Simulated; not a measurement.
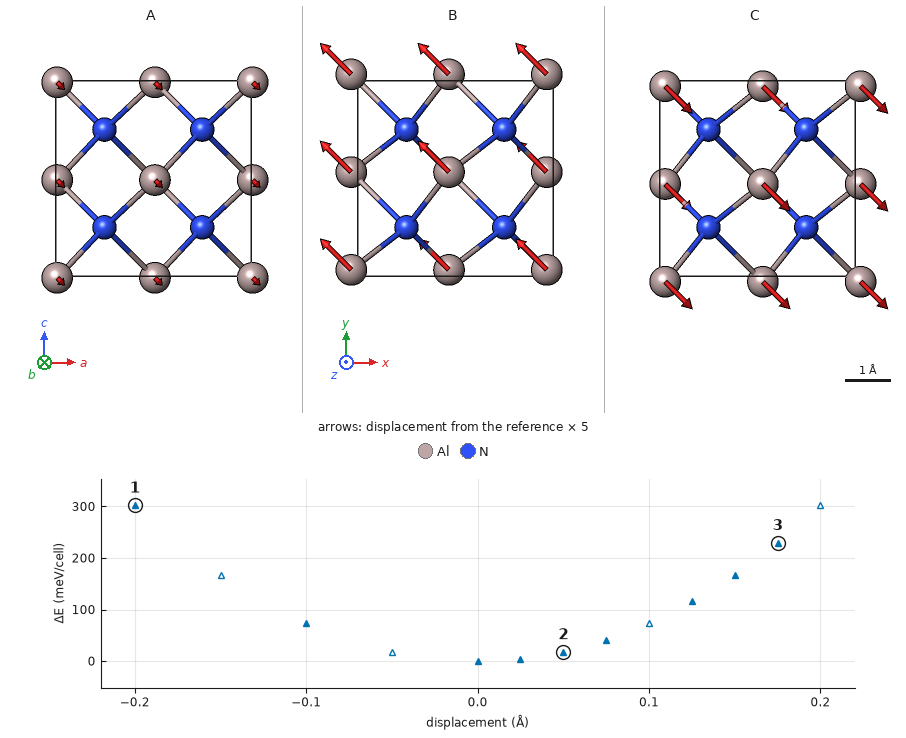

Energy scan for crystalline AlN (F-43m), in which the whole Al sublattice is shifted rigidly, along Cartesian [1 -1 0], all else fixed. The frames are shuffled; the numbered points of the plot belong to them. Hollow markers are points alike by symmetry, not computed again. The picture is a ball-and-stick view of the conventional cell (4 times the calculation's cell), seen along the b axis. Red arrows: displacements from the reference. Lengths and directions refer to the drawn axes.

Level of theory: DFT PBE, scalar-relativistic, plane waves, PAW. (plane-wave cutoff 420 eV; k-point mesh 10 × 10 × 10; occupations gaussian; smearing width 0.05 eV; no spin polarisation). Energies (free energies at the smearing named) are counted from the cell as listed in its source, which wasn't relaxed.

Question: Match the frames to the points.

Answer: Point 1 is frame B (the displacement −0.20 Å, 303 meV/cell); 2 is frame A (the displacement 0.05 Å, 18 meV/cell); 3 is frame C (the displacement 0.175 Å, 230 meV/cell). The lowest computed point lies at the displacement 0.00 Å (0 meV/cell). The end points stand at 303 meV/cell (−0.20 Å) and 303 meV/cell (0.20 Å). A fit over the points gives a curvature at zero of about 15 eV/Å² per cell. The well is symmetric. At the highest point the shortest interatomic distance is 1.73 Å, against 1.89 Å in the reference. The distortion takes the space group from F-43m to Cm.

Timing: 9 of the runs behind this (PBE single point; inputs of 2 atoms) took 0.73 to 6.9 s of wall time each (median 4.8 s), on one thread of Arm Neoverse V1 or Intel Xeon 6975P-C (Granite Rapids). Launch command: `dft run input.yaml --threads 1 --pin off --max-ram 2560MiB --backend cpu --events-out ev --progress --plain --runs-dir out`. The hosts were shared, and the program was a development build.
